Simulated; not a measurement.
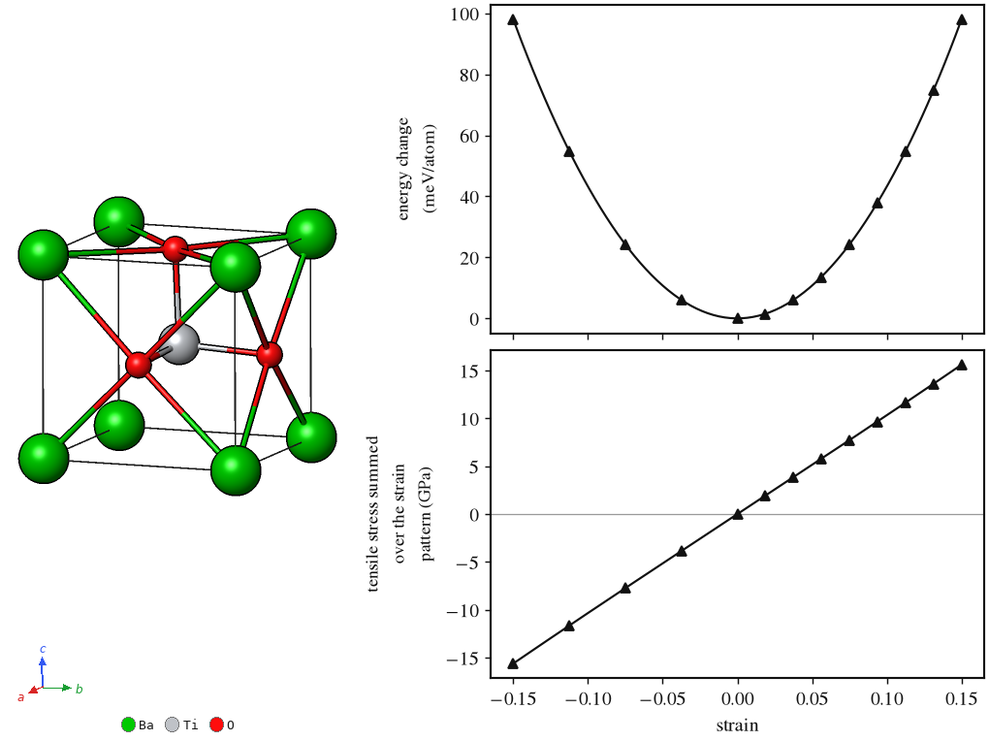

Plotted: energy change and tensile stress summed over the strain pattern against strain for BaTiO₃, space group R3m (No. 160). The cell is drawn beside the plot.

Starting cell:
```xyz
5
Lattice="2.8631 1.6530 2.3563 -2.8631 1.6530 2.3563 0.0000 -3.3060 2.3563" Properties=species:S:1:pos:R:3 pbc="T T T"
Ba    0.0000    0.0000    0.0350
Ti    0.0000    0.0000    3.6701
O     0.0000   -1.6179    4.6055
O    -1.4011    0.8089    4.6055
O     1.4011    0.8089    4.6055
```

How it was computed, with an electronic-structure code: homogeneous strain of a crystal along one Voigt pattern with engineering shear, fractional coordinates fixed, by plane-wave density functional theory with PAW datasets, free energies less that of the undisturbed cell; scalar-relativistic. Level: PBE, no spin polarisation.

```csv
setting,value
wave cutoff,420 eV
k mesh,6×6×6
occupations,Gaussian
smearing width,0.05 eV
k shift,"(0, 0, 0) (mesh steps)"
start,relaxed
strain pattern,"(0, 0, 0, 0, 0, 1) (xx yy zz yz xz xy with engineering shear)"
```

The points at strain −0.1125, −0.0375, 0.075 and 0.15 follow from computed ones by symmetry.

Question: Does the undistorted structure sit at the bottom of the curve?

Answer: Yes: the energy rises on both sides of the starting structure, which is therefore a minimum along this path.

Question: Read off the course of the tensile stress summed over the strain pattern.

Answer: It rises from −15.6 GPa at strain −0.1500 to 15.6 GPa at 0.1500, and changes sign near 0.000.

Question: Which elastic constant follows from the slope of the stress, and how large is it?

Answer: The slope of stress against strain at the start, which at zero pressure is the clamped-ion constant C66, is 103 GPa.

Run times: 9 of the runs behind this (PBE single point; inputs of 5 atoms) needed 6.5 to 22 s of wall time each (median 15 s), on one thread of Arm Neoverse V2. Launch command: `dft run input.yaml --threads 1 --pin off --max-ram 2560MiB --backend cpu --events-out ev --progress --plain --runs-dir out`. The hosts were shared, and the program was a development build.
